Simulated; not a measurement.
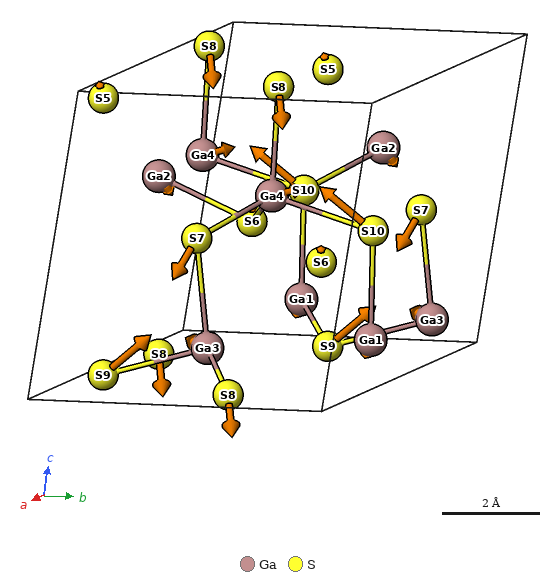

Phonons of solid Ga$_{2}$S$_{3}$, space group Cc (No. 9), at the zone centre. The optical levels lie at 68, 78, 81, 94, 108, 110, 135, 140 (×2), 151, 167, 226, 262, 276, 283, 299, 314, 319, 322, 324, 337, 338 (×2), 378 (×2), 393 (×2) cm⁻¹. One mode is drawn. The orange arrows give the relative displacements of the atoms. A ball-and-stick model of the conventional cell (2 times the calculation's cell), seen slightly off an axis. Lengths and directions refer to the drawn axes.

The calculation used DFT PBEsol, scalar-relativistic, plane waves, PAW. Set-up: plane-wave cutoff 420 eV; k-point mesh 6 × 6 × 6; occupations fixed; no spin polarisation.

Frequencies are those without the non-analytic (LO–TO) term.

Which of these frequencies is the drawn mode's?

The level at 322 cm⁻¹. This is the A′ mode, optical level 18 of 23, counted from below, infrared- and Raman-active by symmetry. It stretches the Ga–S bonds (2.33 Å); the kinetic energy is shared as S 79 %, Ga 21 %. Its infrared intensity is 3.9 (D/Å)²/amu.

The PBEsol phonon run behind this took 21 min of wall time on 2 threads of Intel Xeon Platinum 8488C (Sapphire Rapids), with a peak memory of 5.3 GiB. Launch command: `dft run input.yaml --threads 2 --pin off --max-ram 7168MiB --backend cpu --events-out ev --progress --plain --runs-dir out`. The host was shared, and the program was a development build.
